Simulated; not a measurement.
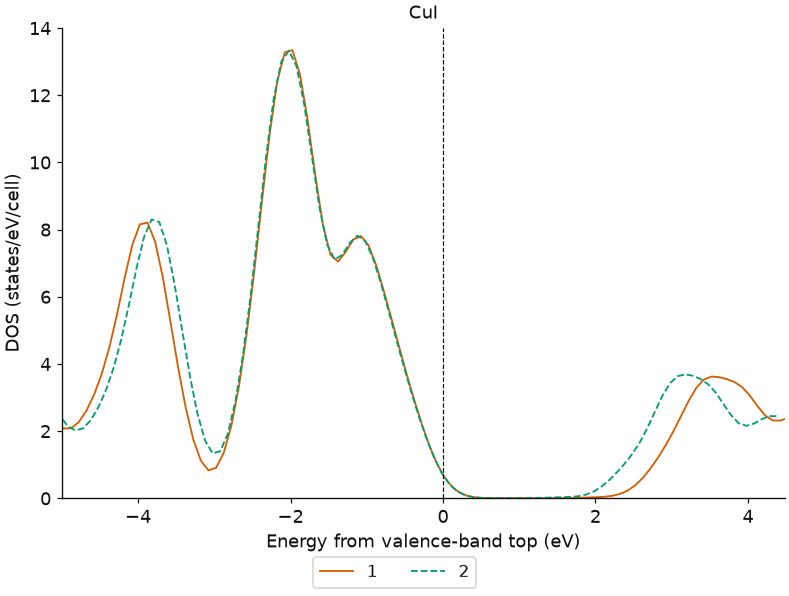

Total densities of states of CuI, space group Cmme (No. 67), 4 atoms in the primitive cell, relaxed with r2SCAN+rVV10, then under −4.6 % shear xy strain (a = 4.06 Å, b = 4.06 Å, c = 6.35 Å, α = 90.00°, β = 90.00°, γ = 92.64°), by two methods on the same cell. The DOS curves are built from the levels of the k mesh with Gaussians 0.55 eV wide, which also blur the band edges; ripples of that width can come from the mesh. Each is counted from its own valence-band top.

Which curve is which? The methods: PBE, r2SCAN.

Answer. 1 is r2SCAN; 2 is PBE. r2SCAN gives a gap of 2.05 eV and PBE gives a gap of 1.56 eV.

Settings. r2SCAN: built-in PAW set, no spin polarisation, no spin-orbit coupling, 6×6×4 k mesh, 500 eV cutoff, fixed occupations. PBE: built-in PAW set, no spin polarisation, no spin-orbit coupling, 6×6×4 k mesh, 420 eV cutoff, Fermi-Dirac smearing of 0.02 eV.

Gaps are the smallest over all k points computed. Spin-orbit coupling is left out, which matters for I. LDA, GGA and most meta-GGA functionals understate gaps. The usual form of CuI is zincblende. r2SCAN: the PAW data sets were made with another functional.

Wall times with 4 atoms in the input: PBE single point, 6.3 s; r2SCAN single point, 13 s. They ran on 4 threads of Arm Neoverse N1. Launch command: `dft run input.yaml --threads 4 --pin off --max-ram 3686MiB --backend cpu --events-out ev --progress --plain --runs-dir out`. This isn't a like-for-like benchmark. The hosts were shared, so the times are rough. The program was a development build.
